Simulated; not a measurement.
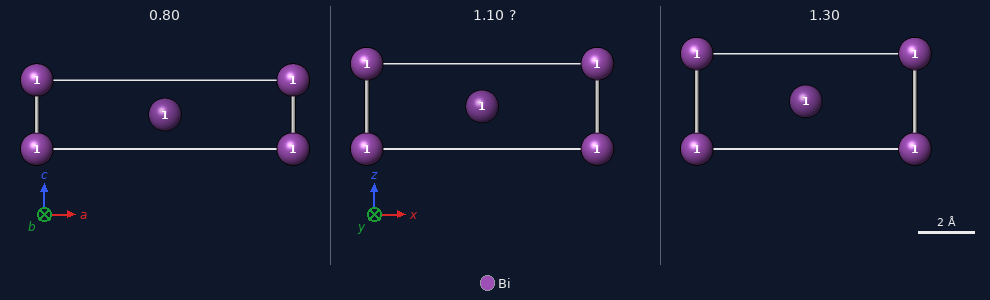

Solid Bi (I4/mmm): the ratio of the cell's length along z to its lengths across, counted as 1 for the reference, is changed at fixed volume (a c/a path), with the atoms kept at their fractional coordinates. x, y and z are the Cartesian axes of the input. A ball-and-stick model of the conventional cell (2 times the calculation's cell), repeated 1 × 1 × 1 with one cell outlined, seen along the b axis. Lengths and directions refer to the drawn axes.

Level of theory: DFT PBEsol, scalar-relativistic, plane waves, PAW. (plane-wave cutoff 420 eV; k-point mesh 12 × 12 × 12; occupations gaussian; smearing width 0.05 eV; no spin polarisation). Energies (free energies at the smearing named) are counted from the cell as listed in its source, which wasn't relaxed.

| axial ratio over its reference value | ΔE (meV/atom) |
| --- | --- |
| 0.80 | 905 |
| 0.85 | 455 |
| 0.92 | 138 |
| 0.96 | 35 |
| 1.00 | 0 |
| 1.05 | 26 |
| 1.10 | ? |
| 1.20 | 346 |
| 1.30 | 623 |

**One row is withheld. What is its energy?**

A straight line between the two neighbours gives 133 meV/atom. A cubic through the four nearest rows (1.00, 1.05, 1.20, 1.30) gives, with Lagrange weights, (−0.3333)(0) + (1.0667)(26) + (0.3333)(346) + (−0.0667)(623) = 102 meV/atom. The calculation gives 105 meV/atom, so the cubic is 3 meV/atom too low and the straight line 28 meV/atom too high, as the curve bends upwards here.

The whole profile:

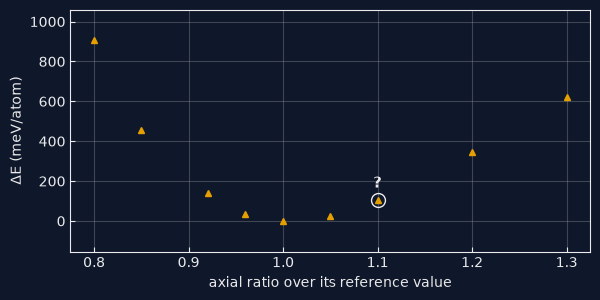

Run times: 9 of the runs behind this (PBEsol single point) took 8 to 11 s of wall time each (median 9.9 s), on one thread (processor not recorded). Launch command: `dft run input.yaml --threads 1 --pin off --max-ram 1228MiB --backend cpu --events-out ev --progress --plain --runs-dir out`. The program was a development build.
